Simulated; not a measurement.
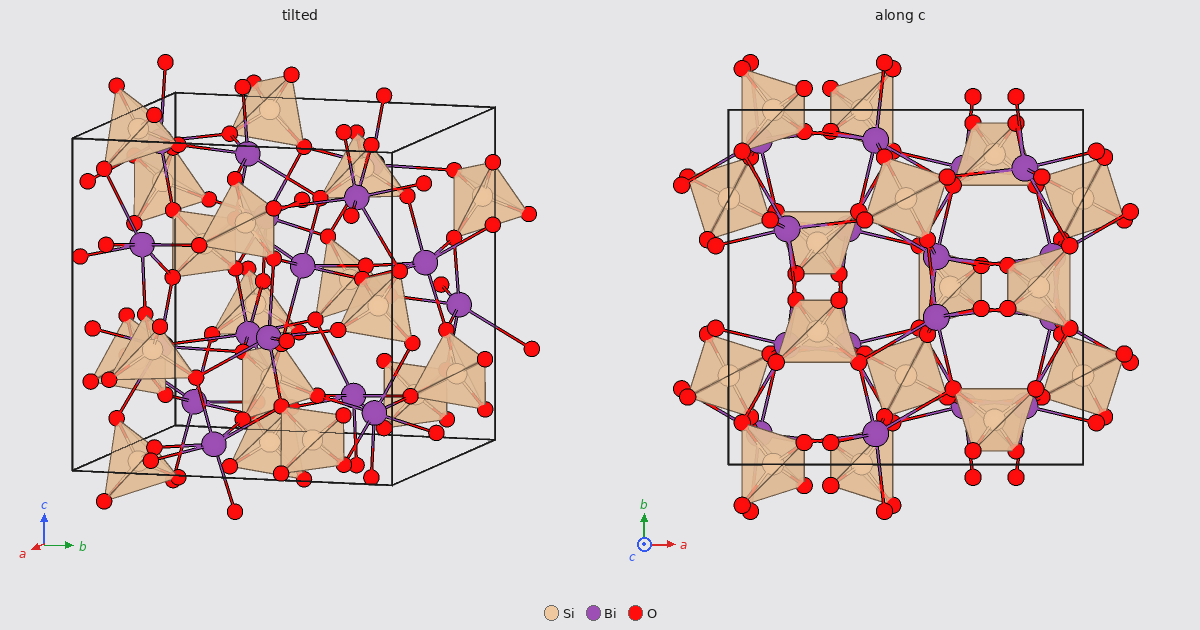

Crystal structure, polyhedral style, seen slightly off an axis and along the c axis. One conventional unit cell is framed, with atoms on its boundary repeated. A few atoms beyond the faces are included.

Lattice: a = 10.300 Å, b = 10.300 Å, c = 10.300 Å, α = 90.00°, β = 90.00°, γ = 90.00°.

Contacts drawn as bonds: Bi–O up to 2.71 Å, O–Si up to 2.05 Å (cut-off distances).

The composition is Si₃Bi₄O₁₂.

Identify the Bravais lattice.

Answer. Body-centred cubic.

How many neighbours does Bi have, and of what kind?

Answer. Each Bi has six O at about 2.2 to 2.6 Å.

How do the coordination polyhedra connect to each other, and what are they?

Answer. The polyhedra are SiO4 tetrahedra; they share no atoms with one another.

Its origin is a structure as deposited in the Crystallography Open Database. Earlier steps of the study may have refined or changed the cell and positions. A calculation with the program used it as input.

At this level of theory the cell isn't at rest (compressed, at 7 GPa), so its distances can differ from those at equilibrium, the more so the softer the solid.

Time and hardware: the run behind this (38 atoms in its input) took 4.9 min on one thread of Arm Neoverse N1, with a peak memory of 1.3 GiB. The command was `dft run input.yaml --threads 1 --pin off --max-ram 3072MiB --backend cpu --events-out ev --progress --plain --runs-dir out`. The host was shared with other jobs. The program was a development build.
